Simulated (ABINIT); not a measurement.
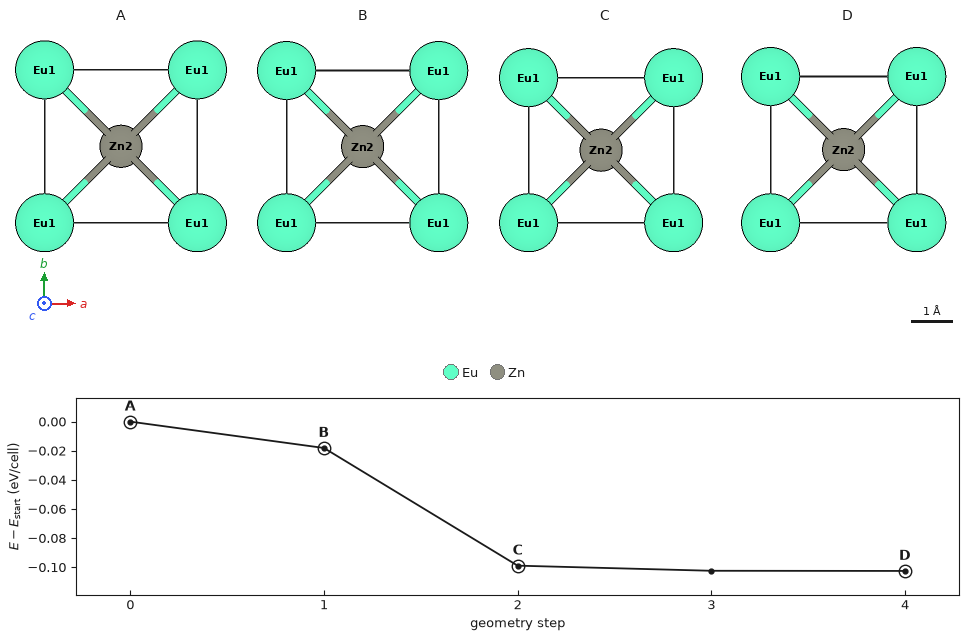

Frames of a relaxation of solid EuZn (set up in Pm-3m), marked on the history of the run. A ball-and-stick model of the cell of the calculation, seen along the c axis.

The run lets cell and atoms move.

Computed with ABINIT, Kohn-Sham DFT of a periodic cell, LDA, DFT+U, JTH PAW LDA v2.0.

Input file:
```
# Pseudopotentials
pp_dirpath "./"
pseudos "Eu.LDA_PW-JTH.xml, Zn.LDA_PW-JTH.xml"

# Structure
acell 7.1960770826 7.1960770826 7.1960770826
rprim
     1.0000000000     0.0000000000     0.0000000000
     0.0000000000     1.0000000000     0.0000000000
     0.0000000000     0.0000000000     1.0000000000
ntypat 2
znucl 63 30
natom 2
typat 1 2
chkprim 0
chksymtnons 0
tolsym 1.0e-6
xred
            0.0            0.0            0.0
            1/2            1/2            1/2

# Plane-wave basis
ecut 22.0
pawecutdg 44.0
ecutsm 0.5

# k points
kptopt 1
ngkpt 5 5 5
nshiftk 1
shiftk 0.0 0.0 0.0

# Exchange and correlation
ixc 7

# Bands and occupations
nband 24
occopt 3
tsmear 0.05 eV

# Spin
nsppol 2
spinat
     0.0000000000     0.0000000000     7.0000000000
     0.0000000000     0.0000000000     0.0000000000

# DFT+U
usepawu 1
lpawu 3 -1
upawu 5.0 0.0 eV
jpawu 0.0 0.0 eV

# SCF cycle
nstep 80
tolvrs 1.0e-10

# Output
iomode 3
prteig 0
prtebands 0
prtwf 0
prtden 0

# Relaxation
ionmov 2
optcell 2
ntime 50
tolmxf 2.0e-5
dilatmx 1.08
```

Run as
```bash
abinit run.abi > log 2>&1
```

### What happens along the run?

The atoms keep their places relative to the cell (all moves are under 0.005 Å). The volume changes by −12.5 %, with a = b = c 3.808 → 3.643 Å (−4.3 %). Among the contacts that change: Eu1–Zn2 3.298 → 3.155 Å. The space group stays Pm-3m (No. 221). The energy falls by 0.103 eV per cell of the calculation in 4 geometry steps. All forces vanish by symmetry, so only the cell relaxes. Pressure: −4.23 GPa at the start and 0.00 GPa at the end. From step 0 to 1: volume −1.3 %, energy −18.1 meV per cell of the calculation. From step 1 to 2: volume −13.4 %, energy −80.8 meV per cell of the calculation. From step 2 to 4: volume +2.4 %, energy −3.6 meV per cell of the calculation.

```csv
step,"E − E(0), meV/atom","pressure, GPa","volume, Å³/atom"
0,0.00,-4.23,27.610
1,-9.05,-3.92,27.254
2,-49.44,1.06,23.600
3,-51.20,-0.18,24.264
4,-51.25,0.00,24.164
```

Timing: the LDA+U cell relaxation behind this (2 atoms in its input) took 6.1 min on one thread of Arm Neoverse V1. The host was shared with other jobs.
